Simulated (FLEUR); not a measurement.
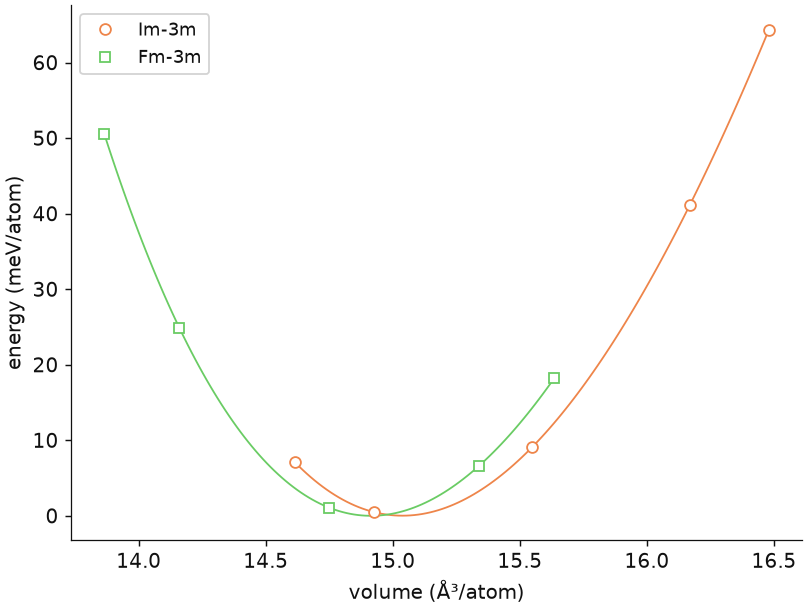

The picture above shows the energy against volume, with one curve for each structure, for Pd. Each energy curve has its own zero, so the curves don't rank the structures.

Computed with FLEUR MaX-R8.1 (later development tree): all-electron LAPW DFT, no spin polarisation; energies at scaled volumes of the given cell, shape and fractions fixed, counted from the fit's minimum, third-order Birch-Murnaghan fit. Level: r2SCAN.

k mesh 12×12×12; occupations Fermi–Dirac; smearing width 0.05 eV; potentials all electron.

The numbers behind the figure:

Im-3m:
| volume (Å³/atom) | energy (meV/atom) |
| --- | --- |
| 14.61 | 7.08 |
| 14.93 | 0.47 |
| 15.55 | 9.05 |
| 16.17 | 41.17 |
| 16.48 | 64.37 |

Fm-3m:
| volume (Å³/atom) | energy (meV/atom) |
| --- | --- |
| 13.865 | 50.54 |
| 14.160 | 24.88 |
| 14.750 | 1.10 |
| 15.340 | 6.60 |
| 15.635 | 18.19 |
